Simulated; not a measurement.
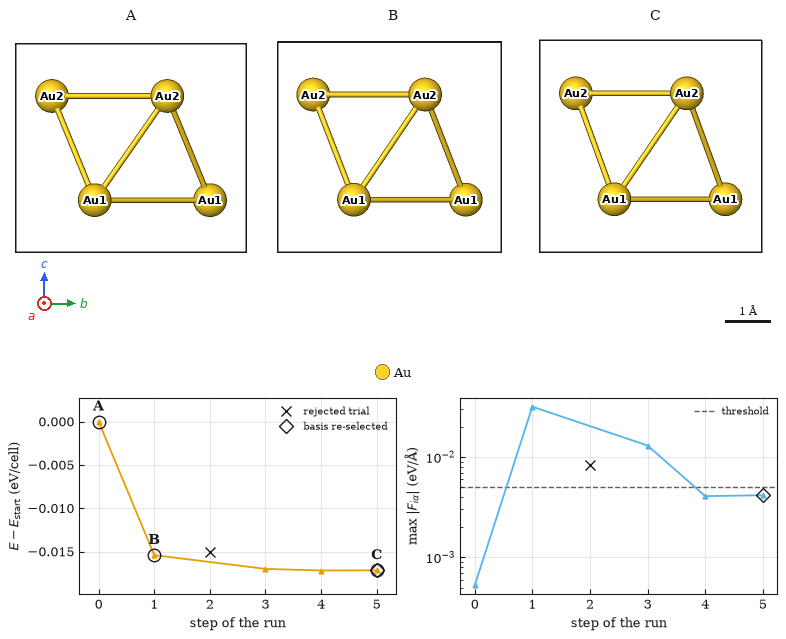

Frames of a relaxation of a crystal of Au (set up in Cmcm), marked on the history of the run. A ball-and-stick model of the conventional cell (2 times the calculation's cell), seen along the a axis. Lengths and directions refer to the drawn axes.

All numbers below come from DFT LDA, scalar-relativistic, plane waves, PAW.

Input
```yaml
crystal:
  lattice:
    - [1.3764542966, -2.5872803206, 0.0]
    - [1.3764542966, 2.5872803206, 0.0]
    - [0.0, 0.0, 4.6729754725]
  atoms:
    - { symbol: Au, position: [0.6572657072, 0.3427342928, 0.25] }
    - { symbol: Au, position: [0.3427342928, 0.6572657072, 0.75] }
basis:
  ecutwfc: 420
kpoints:
  mp_grid: { grid: [18, 18, 10] }
hamiltonian:
  xc: lda
scf:
  occupations: { method: gaussian, width: 0.1 }
output:
  forces: true
  stress: true
  eigenvalues: true
relax:
  adjacent_minimum: "off"
  f_tol: 0.005
  max_steps: 80
  cell: { stress_tol: 0.05 }
```

Run as
```bash
dft run input.yaml --threads 1 --pin off --max-ram 3072MiB --backend cpu --events-out ev --progress --plain --runs-dir out
```

**What happens along the run?**

The largest moves relative to the cell, 0.030 Å, are those of Au1 and Au2. Au1 goes along −b. Cell: a 2.753 → 2.803 Å (+1.8 %), b 5.175 → 4.980 Å (−3.8 %), c 4.673 → 4.752 Å (+1.7 %). Volume −0.3 %. Near-neighbour distances that change, for instance: Au1–Au1 2.931 → 2.858 Å, Au1–Au1 (another image) 2.753 → 2.803 Å, Au1–Au2 2.847 → 2.880 Å, Au1–Au2 (another image) 2.877 → 2.891 Å. The space group, which depends on the tolerance, stays Cmcm (No. 63). After 3 accepted moves (5 points after the start) the energy has fallen by 17.2 meV per cell of the calculation. The largest force component goes from 0.00052 to 0.0042 eV/Å. The pressure goes from −0.01 to 0.02 GPa. The line search rejected the trial step at point 2 of the run, counted from 0. At 1 point the geometry stayed and the basis and grid were re-selected for the new cell (energy shift of less than 0.05 meV per cell of the calculation at most each time). Energy changes below include the shifts from bases selected anew. From step 0 to 1: volume −0.7 %, energy −15.4 meV per cell of the calculation. From step 1 to 5: Au atoms move most (0.02 Å), volume +0.4 %, energy −1.8 meV per cell of the calculation.

Timing: a run of the LDA cell relaxation behind this (2 atoms in its input) took 92 s (wall time) on one thread of Arm Neoverse V2, with a peak memory of 0.58 GiB. The host was shared, so the time is rough. The program was a development build.
